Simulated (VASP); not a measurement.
Run report: HgS, band-structure run (part 2 of 3)

HgS (P3₂21, 6 atoms in the cell); Kohn-Sham DFT of a periodic cell, LDA, spin-orbit coupling, VASP PAW LDA potentials, recommended, no spin polarisation (VASP 6.6.1); cutoff 520 eV, 6×6×2 k-mesh, Gaussian smearing of 0.02 eV. The structure derives from an entry of the Crystallography Open Database.

Geometry of the input (Å; fractional positions):
```
4.1450  0.0000  0.0000
-2.0725  3.5897  0.0000
0.0000  0.0000  9.4960
Hg 0.2802  0.2802  0.0000
Hg 0.0000  0.7198  0.3333
Hg 0.7198  0.0000  0.6667
S  0.5111  0.5111  0.5000
S  -0.0000  0.4889  0.8333
S  0.4889  0.0000  0.1667
```

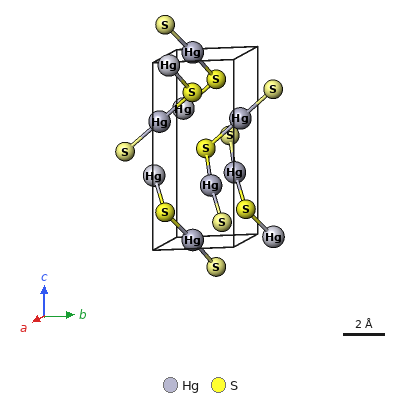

Fig. 1: The input geometry (ball-and-stick view of the cell of the calculation, seen slightly off an axis; neighbours outside the cell are drawn fainter).

### Parts of OUTCAR, continued
```
   k-points           NKPTS =     20   k-points in BZ     NKDIM =     20   number of bands    NBANDS=     64
   number of dos      NEDOS =    301   number of ions     NIONS =      6
   total plane-waves  NPLWV =  73728
   dimension x,y,z NGX =    32 NGY =   32 NGZ =   72
   dimension x,y,z NGXF=    64 NGYF=   64 NGZF=  144
   ions per type =               3   3
   NGX,Y,Z   is equivalent  to a cutoff of  12.83, 12.83, 12.60 a.u.
   NGXF,Y,Z  is equivalent  to a cutoff of  25.67, 25.67, 25.21 a.u.
 SYSTEM =  HgS
   PREC   = accura    normal or accurate (medium, high low for compatibility)
   ISTART =      0    job   : 0-new  1-cont  2-samecut
   ICHARG =      2    charge: 1-file 2-atom 10-const
   ISPIN  =      1    spin polarized calculation?
   LNONCOLLINEAR =      T non collinear calculations
   LSORBIT =      T    spin-orbit coupling
   LASPH  =      T    aspherical Exc in radial PAW
   ENCUT  =  520.0 eV  38.22 Ry    6.18 a.u.   7.71  7.71 17.66*2*pi/ulx,y,z
   NELM   =    100;   NELMIN=  2; NELMDL= -5     # of ELM steps
   EDIFF  = 0.1E-05   stopping-criterion for ELM
   LREAL  =      F    real-space projection
   EDIFFG = 0.1E-04   stopping-criterion for IOM
   NSW    =      0    number of steps for IOM
   IBRION =     -1    ionic relax: 0-MD 1-quasi-New 2-CG
   NFREE  =      0    steps in history (QN), initial steepest desc. (CG)
   ISIF   =      2    stress and relaxation
   ISYM   =      2    0-nonsym 1-usesym 2-fastsym
   POTIM  = 0.5000    time-step for ionic-motion
   TEBEG  =    0.0;   TEEND  =   0.0 temperature during run
   PSTRESS=    0.0 pullay stress
   NELECT =      54.0000    total number of electrons
   NUPDOWN=      -1.0000    fix difference up-down
   EMIN   =  10.00;   EMAX   =-10.00  energy-range for DOS
   EFERMI =   0.00;   METHOD = LEGACY
   ISMEAR =     0;   SIGMA  =   0.02  broadening in eV -4-tet -1-fermi 0-gaus
   EFERMI_NEDOS =   21; number of points for ismear=-14 and -15
   IALGO  =     38    algorithm
   IMIX   =      4    mixing-type and parameters
     AMIX     =   0.40;   BMIX     =  1.00
     AMIX_MAG =   1.60;   BMIX_MAG =  1.00
  volume/ion in A,a.u.               =      23.55       158.92
  Fermi-wavevector in a.u.,A,eV,Ry     =   1.188044  2.245078 19.203931  1.411449
  Thomas-Fermi vector in A             =   2.324182
   LORBIT       =     11    0 simple, 1 ext, 2 COOP (PROOUT), +10 PAW based schemes
   GGA     = CA    functional components
   LHFCALC =     F    Hartree Fock is set to
   AEXX    =    0.0000 exact exchange contribution
   IVDW    =     0    specifies the selected vdW correction
   LEPSILON=     F    determine dielectric tensor
   LRPA    =     F    only Hartree local field effects (RPA)
 Gauss-broadening in eV      SIGMA  =   0.02
  energy-cutoff  :      520.00
  volume of cell :      141.29
 maximum number of plane-waves:      7676
   NGX = 15   NGY = 15   NGZ = 35

 number of electron      53.9999998 magnetization      -0.0000000     -0.0000000      0.0000000

 number of electron      53.9999998 magnetization       0.0000000     -0.0000000      0.0000000

 number of electron      53.9999998 magnetization       0.0000000      0.0000000      0.0000000

 Free energy of the ion-electron system (eV)
  ---------------------------------------------------
  ext. energy  EPLUGINS =         0.00000000
  ---------------------------------------------------
  free energy    TOTEN  =       -18.64201009 eV

  energy without entropy =      -18.64201009  energy(sigma->0) =      -18.64201009

 E-fermi :   2.2885     XC(G=0): -10.1512     alpha+bet : -7.7588

 val. band max:        2.1616908297   @ k =   0.0000   0.0000   0.5000
 cond. band min:       3.4861739611   @ k =   0.0000   0.0000   0.0000
 fundamental gap:      1.3244831313
 Fermi energy:         2.2884753424

 k-point     1 :       0.0000    0.0000    0.0000
  band No.  band energies     occupation
      1     -11.1890      1.00000
      2     -11.1890      1.00000
      3     -10.2048      1.00000
      4     -10.2048      1.00000
      5     -10.1949      1.00000
      6     -10.1949      1.00000
      7      -5.7904      1.00000
      8      -5.7904      1.00000
      9      -5.7782      1.00000
     10      -5.7782      1.00000
     11      -5.4383      1.00000
     12      -5.4383      1.00000
     13      -5.1709      1.00000
     14      -5.1709      1.00000
     15      -5.0508      1.00000
     16      -5.0508      1.00000
     17      -5.0488      1.00000
     18      -5.0488      1.00000
     19      -4.4755      1.00000
     20      -4.4755      1.00000
     21      -4.3648      1.00000
     22      -4.3648      1.00000
     23      -3.7603      1.00000
     24      -3.7603      1.00000
     25      -3.6858      1.00000
     26      -3.6858      1.00000
     27      -3.5766      1.00000
     28      -3.5766      1.00000
     29      -3.5315      1.00000
     30      -3.5315      1.00000
     31      -3.2092      1.00000
     32      -3.2092      1.00000
     33      -3.1123      1.00000
     34      -3.1123      1.00000
     35      -3.0751      1.00000
     36      -3.0751      1.00000
     37      -2.0191      1.00000
     38      -2.0190      1.00000
     39      -1.9824      1.00000
     40      -1.9824      1.00000
     41       0.2375      1.00000
     42       0.2375      1.00000
     43       0.6860      1.00000
     44       0.6860      1.00000
     45       0.7037      1.00000
     46       0.7037      1.00000
     47       0.7180      1.00000
     48       0.7180      1.00000
     49       1.8312      1.00000
     50       1.8312      1.00000
     51       2.1448      1.00000
     52       2.1448      1.00000
     53       2.1523      1.00000
     54       2.1523      1.00000
     55       3.4862      0.00000
     56       3.4862      0.00000
     57       5.2896      0.00000
     58       5.2896      0.00000
     59       5.3065      0.00000
     60       5.3065      0.00000
     61       6.8116      0.00000
     62       6.8116      0.00000
     63       6.9279      0.00000
     64       6.9279      0.00000

 k-point     2 :       0.1667    0.0000    0.0000
  band No.  band energies     occupation
      1     -11.0595      1.00000
      2     -11.0581      1.00000
      3     -10.1874      1.00000
      4     -10.1841      1.00000
      5     -10.1455      1.00000
      6     -10.1420      1.00000
      7      -5.8268      1.00000
      8      -5.7980      1.00000
      9      -5.7776      1.00000
     10      -5.7488      1.00000
     11      -5.3669      1.00000
     12      -5.3173      1.00000
     13      -5.1547      1.00000
     14      -5.1437      1.00000
     15      -5.0577      1.00000
     16      -5.0478      1.00000
     17      -5.0318      1.00000
     18      -5.0182      1.00000
     19      -4.4774      1.00000
     20      -4.4605      1.00000
     21      -4.3624      1.00000
     22      -4.2469      1.00000
     23      -3.7207      1.00000
     24      -3.6978      1.00000
     25      -3.6679      1.00000
     26      -3.6404      1.00000
     27      -3.5984      1.00000
     28      -3.5260      1.00000
     29      -3.5054      1.00000
     30      -3.4768      1.00000
     31      -3.2211      1.00000
     32      -3.2126      1.00000
     33      -3.1440      1.00000
     34      -3.0886      1.00000
     35      -3.0572      1.00000
     36      -3.0404      1.00000
     37      -2.0161      1.00000
     38      -1.9538      1.00000
     39      -1.8995      1.00000
     40      -1.8465      1.00000
     41      -0.6770      1.00000
     42      -0.6605      1.00000
     43      -0.0429      1.00000
     44       0.0020      1.00000
     45       0.6262      1.00000
     46       0.6588      1.00000
     47       1.0050      1.00000
     48       1.0485      1.00000
     49       1.3615      1.00000
     50       1.3813      1.00000
     51       1.7613      1.00000
     52       1.7896      1.00000
     53       2.0149      1.00000
     54       2.0442      1.00000
     55       3.9682      0.00000
     56       3.9713      0.00000
     57       5.5474      0.00000
     58       5.5658      0.00000
     59       5.8434      0.00000
     60       5.8710      0.00000
     61       6.1683      0.00000
     62       6.2155      0.00000
     63       6.6963      0.00000
     64       6.7862      0.00000

 k-point     3 :       0.3333    0.0000    0.0000
  band No.  band energies     occupation
      1     -10.7724      1.00000
      2     -10.7702      1.00000
      3     -10.1666      1.00000
      4     -10.1627      1.00000
      5     -10.0298      1.00000
      6     -10.0263      1.00000
      7      -5.8107      1.00000
      8      -5.7944      1.00000
      9      -5.7393      1.00000
     10      -5.7098      1.00000
     11      -5.2555      1.00000
     12      -5.2063      1.00000
     13      -5.1477      1.00000
     14      -5.1006      1.00000
     15      -5.0426      1.00000
     16      -5.0320      1.00000
     17      -4.9191      1.00000
     18      -4.8942      1.00000
     19      -4.5014      1.00000
     20      -4.4827      1.00000
     21      -4.2849      1.00000
     22      -4.1777      1.00000
     23      -3.6605      1.00000
     24      -3.6359      1.00000
     25      -3.6316      1.00000
     26      -3.6017      1.00000
     27      -3.4952      1.00000
     28      -3.4214      1.00000
     29      -3.3964      1.00000
     30      -3.3580      1.00000
     31      -3.2038      1.00000
     32      -3.1902      1.00000
     33      -3.1028      1.00000
     34      -3.0356      1.00000
     35      -3.0148      1.00000
     36      -2.9858      1.00000
     37      -2.1560      1.00000
     38      -2.0362      1.00000
     39      -1.9456      1.00000
     40      -1.8544      1.00000
     41      -1.3817      1.00000
     42      -1.3407      1.00000
     43      -0.3477      1.00000
     44      -0.2549      1.00000
     45      -0.2121      1.00000
     46      -0.1206      1.00000
     47       0.3339      1.00000
     48       0.3659      1.00000
     49       0.8758      1.00000
     50       0.9083      1.00000
     51       1.4974      1.00000
     52       1.5223      1.00000
     53       1.6975      1.00000
     54       1.7537      1.00000
     55       4.3294      0.00000
     56       4.3573      0.00000
     57       5.0074      0.00000
     58       5.0772      0.00000
     59       5.4135      0.00000
     60       5.5075      0.00000
     61       5.5886      0.00000
     62       5.7333      0.00000
     63       7.2442      0.00000
     64       7.4399      0.00000

 k-point     4 :       0.5000    0.0000    0.0000
  band No.  band energies     occupation
      1     -10.6101      1.00000
      2     -10.6101      1.00000
      3     -10.1575      1.00000
      4     -10.1575      1.00000
      5      -9.9691      1.00000
      6      -9.9691      1.00000
      7      -5.7784      1.00000
      8      -5.7784      1.00000
      9      -5.6919      1.00000
     10      -5.6919      1.00000
     11      -5.2402      1.00000
     12      -5.2402      1.00000
     13      -5.1291      1.00000
     14      -5.1291      1.00000
     15      -5.0301      1.00000
     16      -5.0301      1.00000
     17      -4.7824      1.00000
     18      -4.7824      1.00000
     19      -4.5143      1.00000
     20      -4.5143      1.00000
     21      -4.2343      1.00000
     22      -4.2343      1.00000
     23      -3.6842      1.00000
     24      -3.6842      1.00000
     25      -3.6057      1.00000
     26      -3.6057      1.00000
     27      -3.4046      1.00000
     28      -3.4046      1.00000
     29      -3.3418      1.00000
     30      -3.3418      1.00000
     31      -3.1609      1.00000
     32      -3.1609      1.00000
     33      -2.9997      1.00000
     34      -2.9997      1.00000
     35      -2.6695      1.00000
     36      -2.6695      1.00000
     37      -2.2776      1.00000
     38      -2.2776      1.00000
     39      -2.0546      1.00000
     40      -2.0546      1.00000
     41      -1.7299      1.00000
     42      -1.7299      1.00000
     43      -0.5804      1.00000
     44      -0.5804      1.00000
     45      -0.4149      1.00000
     46      -0.4149      1.00000
     47       0.0968      1.00000
     48       0.0968      1.00000
     49       1.0270      1.00000
     50       1.0270      1.00000
     51       1.4022      1.00000
     52       1.4022      1.00000
     53       1.5081      1.00000
     54       1.5081      1.00000
     55       3.7601      0.00000
     56       3.7601      0.00000
     57       4.9863      0.00000
     58       4.9863      0.00000
     59       5.0636      0.00000
     60       5.0636      0.00000
     61       5.3907      0.00000
     62       5.3907      0.00000
     63       7.4656      0.00000
     64       7.4656      0.00000

 k-point     5 :       0.1667    0.1667    0.0000
  band No.  band energies     occupation
      1     -10.8485      1.00000
      2     -10.8464      1.00000
      3     -10.1543      1.00000
      4     -10.1531      1.00000
      5     -10.0760      1.00000
      6     -10.0720      1.00000
      7      -5.8202      1.00000
      8      -5.7930      1.00000
      9      -5.7707      1.00000
     10      -5.7138      1.00000
     11      -5.2508      1.00000
     12      -5.2006      1.00000
     13      -5.1381      1.00000
     14      -5.0932      1.00000
     15      -5.0456      1.00000
     16      -5.0407      1.00000
     17      -4.9876      1.00000
     18      -4.9616      1.00000
     19      -4.4913      1.00000
     20      -4.4438      1.00000
     21      -4.3071      1.00000
     22      -4.1854      1.00000
     23      -3.6677      1.00000
     24      -3.6337      1.00000
     25      -3.6334      1.00000
     26      -3.6110      1.00000
     27      -3.5687      1.00000
     28      -3.4932      1.00000
     29      -3.3897      1.00000
     30      -3.3825      1.00000
     31      -3.2263      1.00000
     32      -3.2015      1.00000
     33      -3.1220      1.00000
     34      -3.0923      1.00000
     35      -3.0222      1.00000
     36      -2.9835      1.00000
     37      -2.0131      1.00000
     38      -2.0076      1.00000
     39      -1.8109      1.00000
     40      -1.7860      1.00000
     41      -1.3120      1.00000
     42      -1.3099      1.00000
     43      -0.4367      1.00000
     44      -0.4183      1.00000
     45       0.2940      1.00000
     46       0.3172      1.00000
     47       0.5790      1.00000
     48       0.6213      1.00000
     49       0.9296      1.00000
     50       0.9635      1.00000
     51       1.0355      1.00000
     52       1.1115      1.00000
     53       1.8688      1.00000
     54       1.9544      1.00000
     55       4.8452      0.00000
     56       4.8519      0.00000
     57       5.0132      0.00000
     58       5.0327      0.00000
     59       5.6463      0.00000
     60       5.6489      0.00000
     61       6.4054      0.00000
     62       6.4062      0.00000
     63       7.1032      0.00000
     64       7.1098      0.00000

 [... the levels of 14 k-points are left out ...]
```

Run time: the LDA band structure with spin-orbit coupling behind this (6 atoms in its input) took 3.6 min of wall time on 4 MPI ranks of AMD EPYC 9R14 (Zen 4). Command: `mpirun -np 4 vasp_ncl > vasp.out`. The host was shared with other jobs, which can slow a run.
